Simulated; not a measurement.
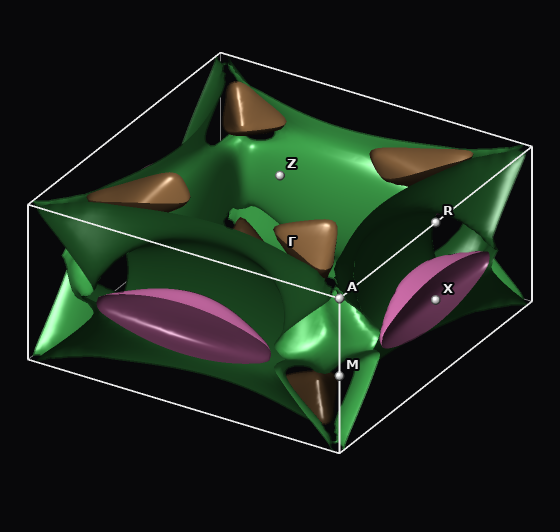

A computed Fermi surface in the first Brillouin zone. Each colour is one band. The brighter face of a sheet looks towards empty states.

**Which lattice has this zone with these labels?**

Primitive tetragonal.

**What do the sheets look like?**

The brown sheet: four hole pockets on the A–Z line (each 0.67 % of the zone).
The green sheet: an open network that joins neighbouring zones in all directions (the band is filled at R and X and empty at Γ, Z, M and A).
The pink sheet: two electron pockets centred at X (each 1.6 % of the zone).
A pocket cut by a face of the zone is counted once with the part on the opposite face.

The surface was computed for Ga2Cu in space group P4/mmm; other compounds with the same structure and electron count can look alike.

Theory: DFT PBE, scalar-relativistic, plane waves, PAW; levels and slopes on a dense k mesh at the converged density. No spin polarisation. Mesh 30×30×14, interpolated with the band slopes. Cell and positions as given, without relaxation (largest force 1.0 eV/Å).

Necks and pockets thinner than about two mesh steps aren't resolved, so separate pockets may in truth be joined.

A run of the calculation behind this (3 atoms in its input) took 81 s (wall time) on one thread of Intel Xeon Platinum 8259CL (Skylake/Cascade Lake), with a peak memory of 0.87 GiB. Launch command: `dft run input.yaml --threads 1 --pin off --max-ram 3072MiB --backend cpu --events-out ev --progress --plain --runs-dir out`. The host was shared, and the program was a development build.
